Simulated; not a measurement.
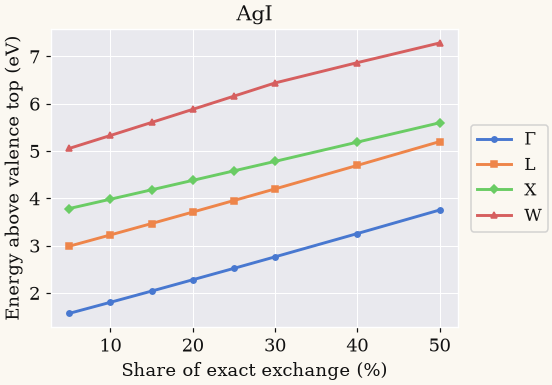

Lowest conduction level at each named k point, counted from the valence-band top at Γ.

System: zincblende AgI, space group F-43m, 2 atoms in the primitive cell; cubic a = 6.473 Å. The share of short-range exact exchange is varied in a hybrid of HSE form (ω = 0.2 Å⁻¹). Method: built-in PAW, no spin polarisation, no spin-orbit coupling, 4×4×4 k mesh, 420 eV cutoff, Fermi-Dirac smearing of 0.05 eV.

### How does each level move from 5 % to 50 %?

Γ rises by 2.18 eV, L rises by 2.21 eV, X rises by 1.81 eV and W rises by 2.23 eV.

### Which of these conduction levels is lowest, and does that change?

The lowest is the one at Γ, over the whole range, so among these points the gap stays direct.

### How fast do the levels move with the share?

Straight lines have slopes of +0.49 at Γ, +0.49 at L, +0.40 at X and +0.50 at W (eV for each 10 % of exact exchange). The points bend away from straight lines by up to 0.08 eV, so these are means over the range.

The values:
| exact exchange | Γ (eV) | L (eV) | X (eV) | W (eV) |
| --- | --- | --- | --- | --- |
| 5 % | 1.57 | 2.99 | 3.78 | 5.05 |
| 10 % | 1.80 | 3.22 | 3.98 | 5.33 |
| 15 % | 2.04 | 3.47 | 4.18 | 5.60 |
| 20 % | 2.28 | 3.71 | 4.38 | 5.88 |
| 25 % | 2.52 | 3.95 | 4.58 | 6.16 |
| 30 % | 2.76 | 4.20 | 4.78 | 6.44 |
| 40 % | 3.25 | 4.69 | 5.19 | 6.87 |
| 50 % | 3.75 | 5.20 | 5.59 | 7.28 |

The k mesh is coarse, so the values aren't converged, least of all with exact exchange. Spin-orbit coupling is left out, which matters for I. The PAW data sets were made with another functional. So large a share of exact exchange usually overstates gaps.

Time and hardware: 8 timed runs behind this (inputs of 2 atoms) needed 13 to 16 s of wall time each (median 13 s), on 2 threads of Arm Neoverse V1. Launch command: `dft run input.yaml --threads 2 --pin off --max-ram 5632MiB --backend cpu --events-out ev --progress --plain --runs-dir out`. The hosts were shared, so the times are rough. The program was a development build.
